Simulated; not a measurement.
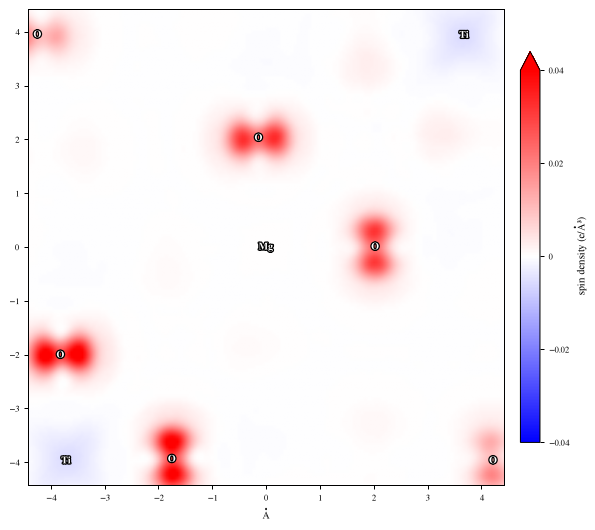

Figure 1: Mg on a titanium site in TiO2 (48-site supercell, charge −1 at the neutral defect's positions). Spin density (up less down): a map on a plane through the defect site (centre) and two of its neighbours; periodic copies of the defect may show near the edges.

Host space group C2/c; k mesh 2×2×1, Gaussian smearing of 0.05 eV; spin-polarised; the charge is compensated by a uniform background, with no correction for the cell's size. The host cell comes from a database of computed structures, not from a measurement. Periodic copies of the defect are only 7.7 Å apart, so its states may overlap. The defect started at one place with small seeded moments; other sites and spin states weren't tried.

These are results of an electronic-structure code, DFT PBE, scalar-relativistic, plane waves, PAW, not measurements.

Core electrons are frozen (PAW), so the fields are smoothed inside the atomic spheres.

What does the spin density show?

Answer. The supercell carries 0.6 μB, not a whole number, so levels are partly filled under the smearing.
The unpaired spin is spread over 30 of the cell's 32 O atoms, so it isn't localised in this cell: about 20 % lies on the seven atoms within 2.2 Å of the site, out of 48.
Shares are sums over atomic cells sized by the Bader volumes.
The cell has no gap at its Fermi level, so the moment rests on partly filled levels; PBE's spreading of carriers and the small cell can cause this, and an isolated defect may keep a whole moment.

Run times: 110 s (charged defect) and 3.7 s (perfect supercell), on 4 threads of Intel(R) Xeon(R) 6975P-C (Granite Rapids) (shared host).
